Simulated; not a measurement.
Take the following structure.

```
Zr Si O
1.0
     6.67752    0.00000    0.00000
     0.00000    6.67752    0.00000
     0.00000    0.00000    6.02348
Zr Si O
4 4 16
Cartesian
  3.3388 3.3388 0.0000
  0.0000 3.3388 4.5176
  0.0000 0.0000 3.0117
  3.3388 0.0000 1.5059
  0.0000 0.0000 0.0000
  3.3388 0.0000 4.5176
  3.3388 3.3388 3.0117
  0.0000 3.3388 1.5059
  3.3388 2.1110 1.9267
  4.5665 0.0000 3.4326
  2.1110 0.0000 3.4326
  0.0000 1.2278 4.9384
  5.4498 0.0000 1.0850
  3.3388 1.2278 5.6027
  3.3388 5.4498 5.6027
  4.5665 3.3388 4.0968
  0.0000 5.4498 4.9384
  1.2278 3.3388 0.4208
  5.4498 3.3388 0.4208
  3.3388 4.5665 1.9267
  2.1110 3.3388 4.0968
  0.0000 4.5665 2.5909
  0.0000 2.1110 2.5909
  1.2278 0.0000 1.0850
```

What would you see if this were drawn?

Answer. It has the composition ZrSiO4. The structure has I4_1/amd (No. 141) symmetry and a body-centred tetragonal lattice. One cell contains 4 Zr, 4 Si, 16 O, 24 atoms in all. Each Zr has eight O at 2.15 to 2.28 Å. Each Si is bonded to four O in a distorted tetrahedral arrangement at 1.64 Å. Each O has two Zr and one Si (2.15 to 2.28 Å to Zr, 1.64 Å to Si). Some metal-metal contacts may not be counted. The bonds build a three-dimensional framework.

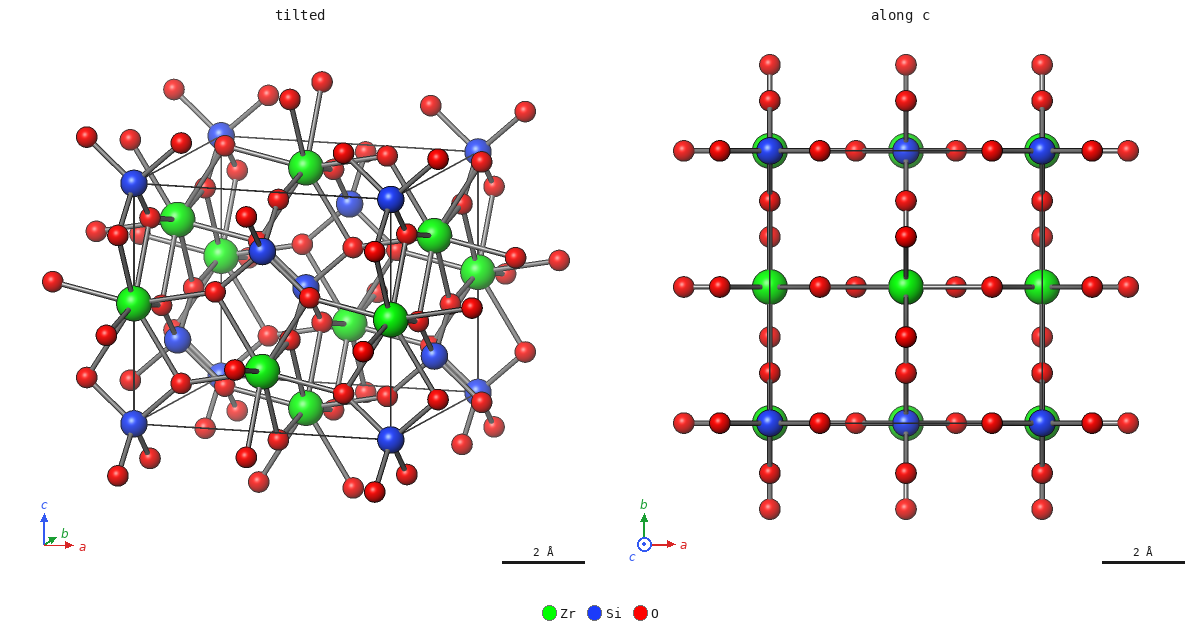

Structure drawing (ball-and-stick), viewed slightly off an axis and along the c axis. Atoms at the boundary of the conventional unit cell (the box) are drawn once for each face, edge or corner they touch. A few atoms beyond the faces are included.

Provenance: a structure listed in the Materials Project. The atoms were relaxed in a fixed cell with DFT PBE, scalar-relativistic, plane waves, PAW.

The PBE relaxation behind this (36 atoms in its input) took 28 s of wall time on 8 threads of Arm Neoverse V1, with a peak memory of 2.4 GiB. The command was `dft run input.yaml --threads 8 --pin off --max-ram 16384MiB --backend cpu --events-out ev --progress --plain --runs-dir out`. The host was shared with other jobs. The program was a development build.
